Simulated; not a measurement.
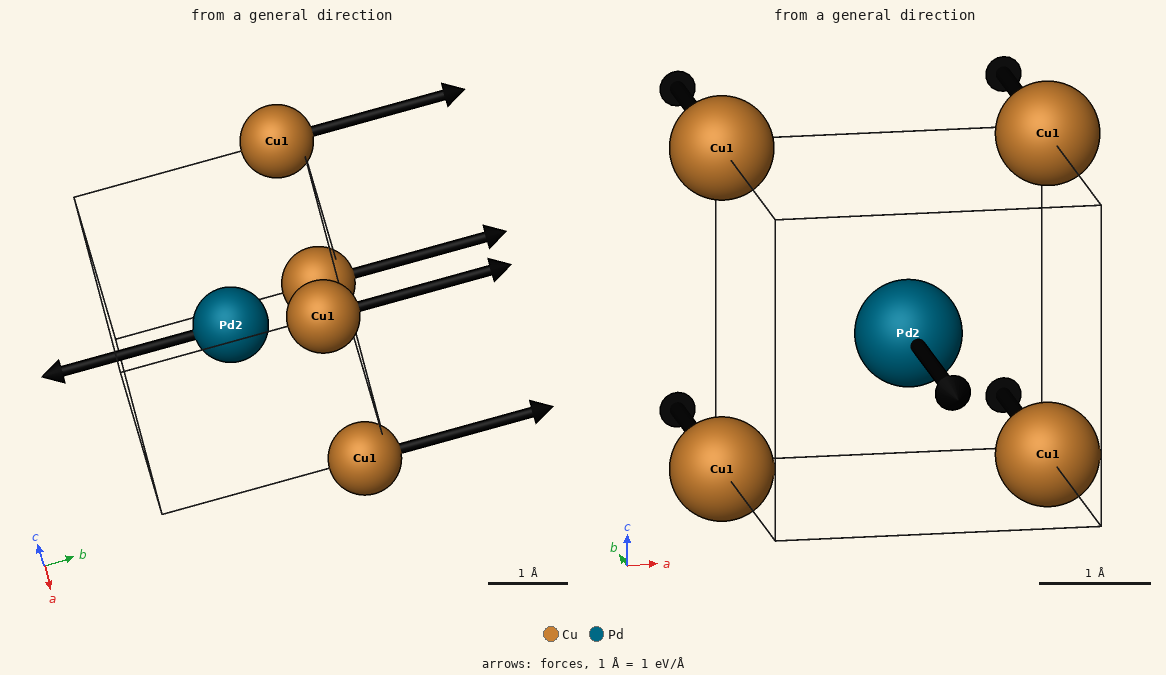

A spheres-only rendering, viewed from two general directions. The parallelepiped is the simulation cell. The arrows are the computed forces on the atoms.

System: CuPd. Level of theory and settings: unnamed code, DFT PBE, scalar-relativistic, plane waves, PAW, wavefunction cutoff 420 eV, k-point mesh 16×16×16, Gaussian smearing of 0.15 eV, no spin polarisation.

**Is the structure at a minimum of the energy?**

No. The atoms still feel forces of up to about 2.1 eV/Å, far above a usual threshold of 0.01 to 0.03 eV/Å.

**Where does the largest force act?**

Cu1 and Pd2, about 2.1 eV/Å.

Starting structure: a structure as deposited in the Crystallography Open Database. The cell was then strained or its atoms displaced on purpose. It was run through an electronic-structure code as a DFT input.

Timing: the PBE single point behind this (2 atoms in its input) took 21 s of wall time on one thread (processor not recorded). The program was a development build.
